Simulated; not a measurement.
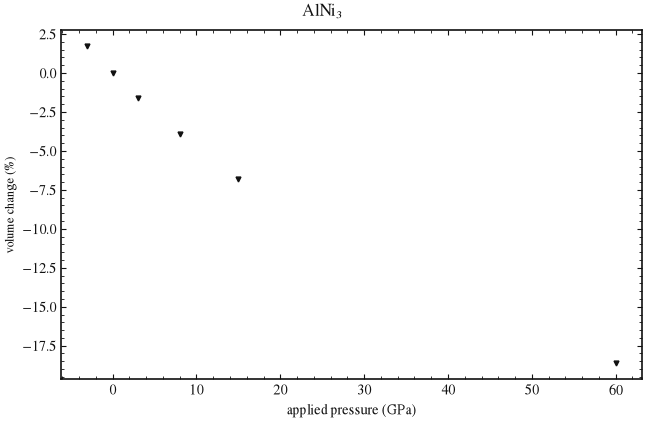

The picture above shows the volume change against applied pressure for AlNi₃, space group Pm-3m (No. 221).

Cell as given: a = 3.567 Å, b = 3.567 Å, c = 3.567 Å, α = 90.00°, β = 90.00°, γ = 90.00°; 4 atoms.

Calculation: volume, enthalpy and cell of a crystal along a series of hydrostatic pressures at zero temperature, keeping its symmetry; changes are against the given cell; the k mesh follows the cell and the gap; plane waves with PAW datasets, Γ-centred k mesh. Level: PBE, collinear spin.

| setting | value |
| --- | --- |
| wave cutoff | 420 eV |
| occupations | Gaussian |
| k mesh at zero pressure | 12×12×12 |
| smearing width at zero pressure | 0.1 eV |

The point at applied pressure 30 GPa is left out of the plot. What does the calculation give there?

```tsv
applied pressure (GPa)	volume change (%)
30	-11.67
```

Limits of the calculation: far from the equilibrium volume.

Time and hardware: 7 timed runs behind this (inputs of 4 atoms) needed 22 s to 1.7 min of wall time each (median 27 s), on one thread of AMD EPYC 9R45 (Zen 5) or Arm Neoverse V1. Of these: PBE cell relaxation, 1.7 min. The hosts were shared with other jobs. The program was a development build.
